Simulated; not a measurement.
A periodic structure is given below.

```yaml
crystal:
  lattice:
    - [5.17892, 0.00000, 0.00000]
    - [-2.58946, 4.48508, 0.00000]
    - [0.00000, 0.00000, 2.89600]
  atoms:
    - { symbol: Ta, position: [0.33333, 0.66667, 0.50000] }
    - { symbol: Ta, position: [0.66667, 0.33333, 0.50000] }
    - { symbol: Ta, position: [0.00000, 0.00000, 0.00000] }
    - { symbol: N, position: [0.39337, 0.00000, 0.00000] }
    - { symbol: N, position: [0.60663, 0.60663, 0.00000] }
    - { symbol: N, position: [0.00000, 0.39337, 0.00000] }
```

Question: Say what kind of structure these coordinates give.

Answer: The structure is one of TaN. The lattice is primitive hexagonal and the space group P-62m (No. 189). Counting shared atoms by their share gives 3 Ta, 3 N, or 6 atoms. Around each N lie five Ta at 2.04 to 2.15 Å. Ta takes two kinds of site: 2d with six N and five Ta (2.15 Å to N, 2.90 to 2.99 Å to Ta); 1a with three N and two Ta in a distorted trigonal bipyramidal arrangement (2.04 Å to N, 2.90 Å to Ta). Some metal-metal contacts may not be counted. The bonds build a three-dimensional framework.

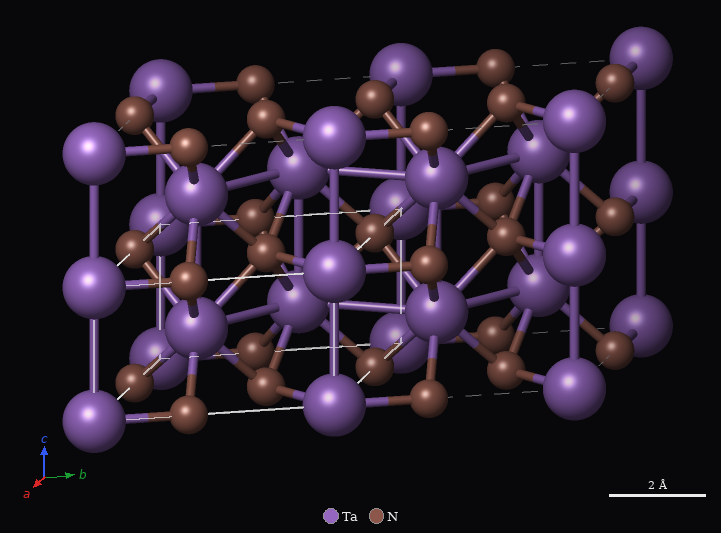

The figure gives a ball-and-stick picture of the atoms, viewed slightly off an axis. The solid frame is a single conventional unit cell within a 1×2×2 block. Colours: tantalum purple, nitrogen brown.

The structure comes from a structure based on an entry of the Crystallography Open Database. It is drawn as it came out of a relaxation with the program, DFT PBEsol, scalar-relativistic, plane waves, PAW.

Cost: a run of the PBEsol cell relaxation behind this (6 atoms in its input) took 6.9 min on one thread of Arm Neoverse N1, with a peak memory of 0.49 GiB. Command: `dft run input.yaml --threads 1 --pin off --max-ram 2560MiB --backend cpu --events-out ev --progress --plain --runs-dir out`. The host was shared, and the program was a development build.
